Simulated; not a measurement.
Here is a crystal structure:

```cif
data_structure
_symmetry_space_group_name_H-M 'P 1'
_symmetry_Int_Tables_number 1
_cell_length_a 3.1886
_cell_length_b 3.1886
_cell_length_c 11.1094
_cell_angle_alpha 90.000
_cell_angle_beta 90.000
_cell_angle_gamma 120.000
_cell_volume 97.82
loop_
_atom_site_label
_atom_site_type_symbol
_atom_site_fract_x
_atom_site_fract_y
_atom_site_fract_z
_atom_site_occupancy
Sn1 Sn 0.00000 0.00000 0.50000 1
Sn2 Sn 0.00000 0.00000 0.00000 1
O1 O 0.66667 0.33333 0.41077 1
O2 O 0.66667 0.33333 0.08923 1
O3 O 0.33333 0.66667 0.58923 1
O4 O 0.33333 0.66667 0.91077 1
```

Q: Before looking at a picture, describe the arrangement of atoms.

A: The stoichiometry is SnO2. It is primitive hexagonal, space group P6_3/mmc (No. 194). There are 6 atoms in the cell: 2 Sn, 4 O. The polyhedra are SnO6 octahedra; they share edges. The Sn atoms are each bonded to six O in a distorted octahedral arrangement at 2.09 Å. The neighbours of O are three Sn in a trigonal pyramidal arrangement at 2.09 Å. The contacts within bonding distance build SnO2 layers parallel to (001).

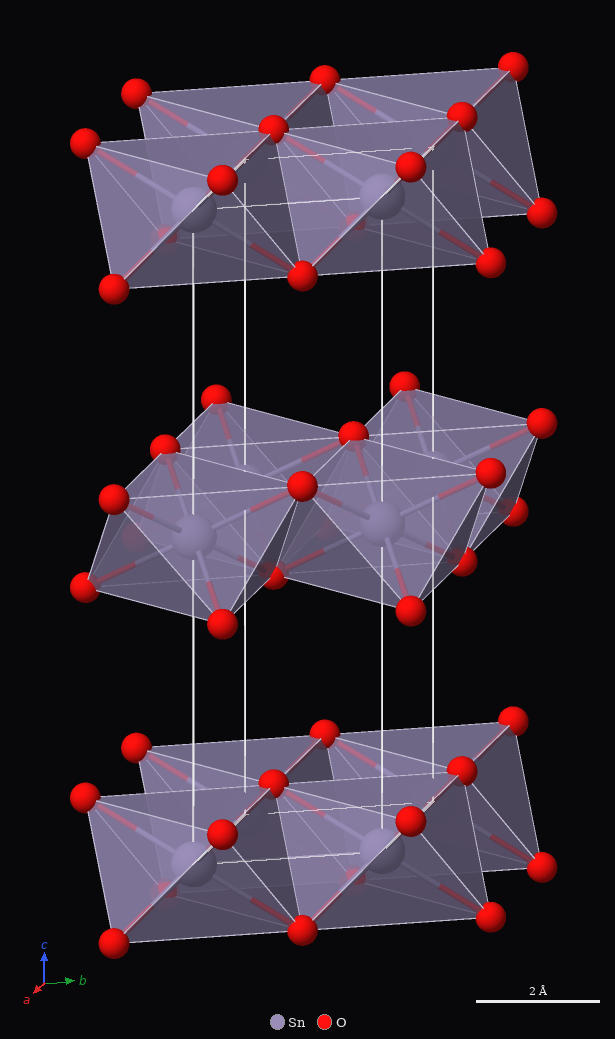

Polyhedral representation of a periodic structure, projected slightly off an axis. The parallelepiped is the conventional unit cell. Some neighbours outside the box are added.

Origin of the cell: a structure listed in the Materials Project. Earlier steps of the study, as a rule a relaxation of our own, may have changed the cell and positions, so they can lie some per cent off the listed ones. It went into a calculation with the program.

Time and hardware: a run of the r2SCAN single point behind this (6 atoms in its input) took 24 s of wall time on one thread of Arm Neoverse V1, with a peak memory of 0.61 GiB. Command: `dft run input.yaml --threads 1 --pin off --max-ram 2560MiB --backend cpu --events-out ev --progress --plain --runs-dir out`. The host was shared, so the time is rough. The program was a development build.
